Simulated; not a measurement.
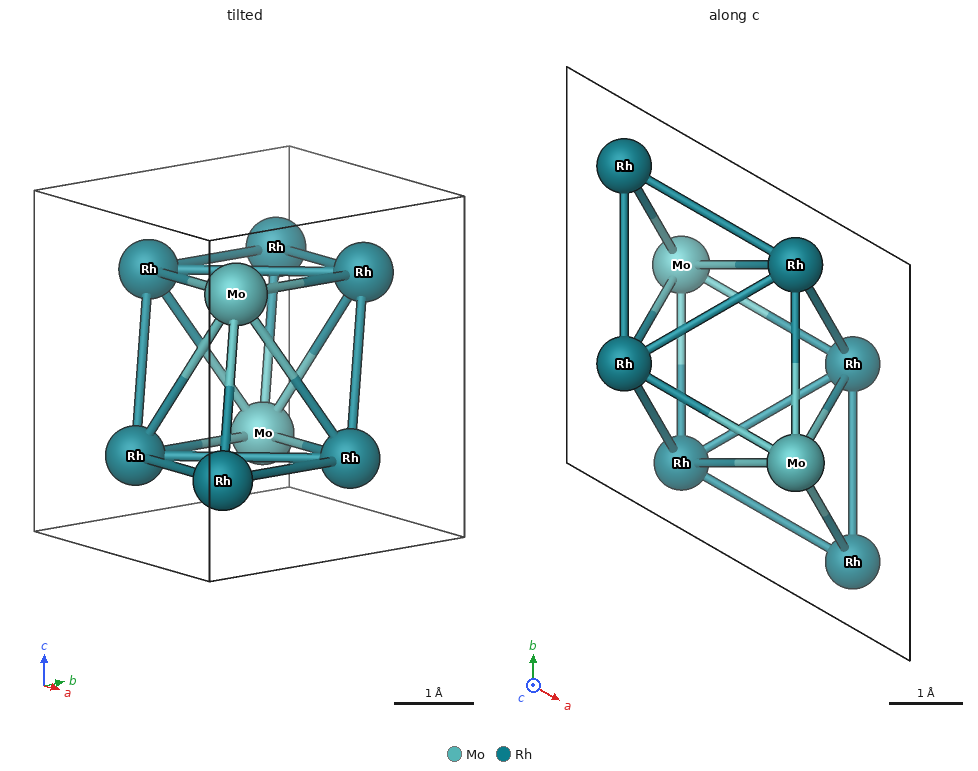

An orthographic ball-and-stick view of the structure, slightly off an axis and along the c axis. The parallelepiped is the conventional unit cell. Cell: a = 5.50 Å, b = 5.50 Å, c = 4.37 Å, α = 90.00°, β = 90.00°, γ = 120.00°.

The cell started as a structure as deposited in the Crystallography Open Database. Earlier steps of the study, as a rule a relaxation of our own, may have changed the cell and positions, so they can lie some per cent off the listed ones. It went into a calculation with the program.

> What structure is drawn here?

Chemical formula MoRh3. The atoms follow space group P6_3/mmc (No. 194); the Bravais lattice is primitive hexagonal. One cell contains 2 Mo, 6 Rh, 8 atoms in all. The neighbours of Mo are twelve Rh in an anticuboctahedral arrangement at about 2.7 Å. Around each Rh lie eight Rh and four Mo in an anticuboctahedral arrangement (about 2.7 to 2.8 Å to Rh, 2.7 Å to Mo). The bonds build a three-dimensional framework.

Electronic-structure method: DFT PBE, scalar-relativistic, plane waves, PAW. Parameters: a kinetic-energy cutoff of 420 eV, 12×12×8 k-mesh, Gaussian smearing of 0.1 eV, no spin polarisation.

> What does the calculation say: metal or gapped?

A metal: bands cross the Fermi level.

> How charged are the atoms, by the Bader scheme?

Mo +0.96 e; Rh -0.32 e.

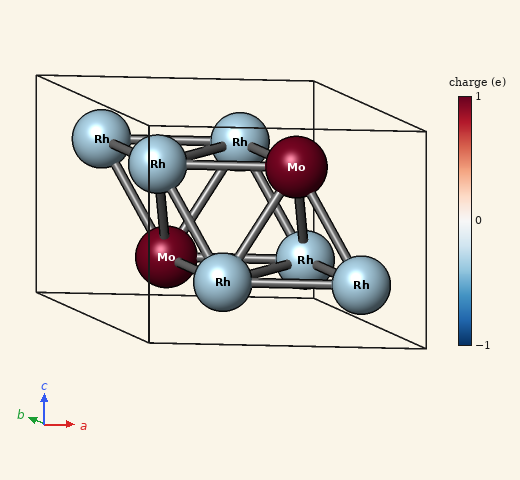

The atoms coloured by those charges. The run's cell of 8 atoms is drawn.

> Are forces and stress small enough to call this relaxed?

Yes. All forces vanish to within 0.01 eV/Å. The pressure is 0.0 GPa, close to zero.

Timing: a run of the PBE single point behind this (8 atoms in its input) took 4.1 min (wall time) on one thread of Arm Neoverse V2, with a peak memory of 1.1 GiB. Launch command: `dft run input.yaml --threads 1 --pin off --max-ram 2560MiB --backend cpu --events-out ev --progress --plain --runs-dir out`. The host was shared, so the time is rough. The program was a development build.
